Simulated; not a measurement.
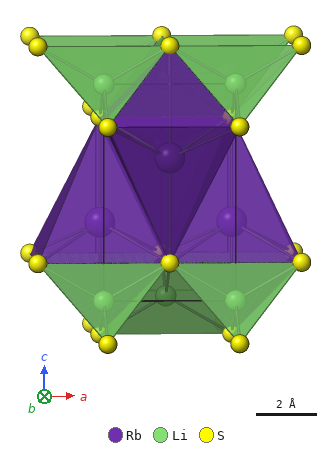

Starting structure of solid RbLiS (set up in P4/nmm). Style: polyhedral. Shown: the cell of the calculation, from a free direction.

Level of theory: DFT PBE, scalar-relativistic, plane waves, PAW.

The input:
```yaml
crystal:
  lattice:
    - [4.41180325, 0.0, 0.0]
    - [0.0, 4.41180325, 0.0]
    - [0.0, 0.0, 7.26324272]
  atoms:
    - { symbol: Rb, position: [0.5, 0.0, 0.65953249] }
    - { symbol: Rb, position: [0.0, 0.5, 0.34046754] }
    - { symbol: Li, position: [0.5, 0.5, 0.0] }
    - { symbol: Li, position: [0.0, 0.0, 0.0] }
    - { symbol: S, position: [0.5, 0.0, 0.17472365] }
    - { symbol: S, position: [0.0, 0.5, 0.82527637] }
basis:
  ecutwfc: 420
kpoints:
  mp_grid: { grid: [6, 6, 4] }
hamiltonian:
  xc: pbe
scf:
  occupations: { method: gaussian, width: 0.02 }
output:
  forces: true
  stress: true
  eigenvalues: true
relax:
  adjacent_minimum: "off"
  f_tol: 0.01
  max_steps: 80
  cell: { stress_tol: 0.05 }
```

Run as
```bash
dft run input.yaml --threads 1 --pin off --max-ram 2048MiB --backend cpu --events-out ev --progress --plain --runs-dir out
```

### What does the optimiser find from here?

The largest moves relative to the cell, 0.024 Å, are those of Rb1 and Rb2. Rb1 goes along +c. Largest moves by element: Rb 0.024 Å, S 0.004 Å. Li stays in place. The drawn cell changes as follows: a = b 4.412 → 4.431 Å (+0.4 %), c 7.263 → 7.359 Å (+1.3 %); the volume changes by +2.2 %. Some distances before and after: Rb1–S5 3.521 → 3.595 Å, Rb1–S5 (another image) 3.742 → 3.764 Å, Li3–S5 2.545 → 2.560 Å, Rb1–Li3 3.314 → 3.326 Å. The space group stays P4/nmm (No. 129). The energy falls by 0.9 meV per atom in 3 accepted moves (4 points after the start). The largest force component goes from 0.024 to 0.0013 eV/Å. Pressure: 0.50 GPa at the start and 0.00 GPa at the end. The SCF was repeated once at an unchanged geometry on a basis and grid sized afresh for the cell, which shifted the energy by less than 0.05 meV per atom at most. Cost: 26 s on 1 thread of Intel(R) Xeon(R) Platinum 8488C (Sapphire Rapids), on a shared host, peak memory 0.5 GiB.

After the run, drawn alike:

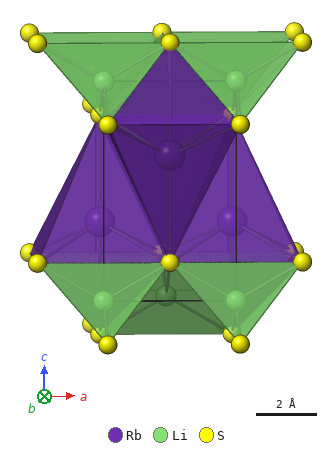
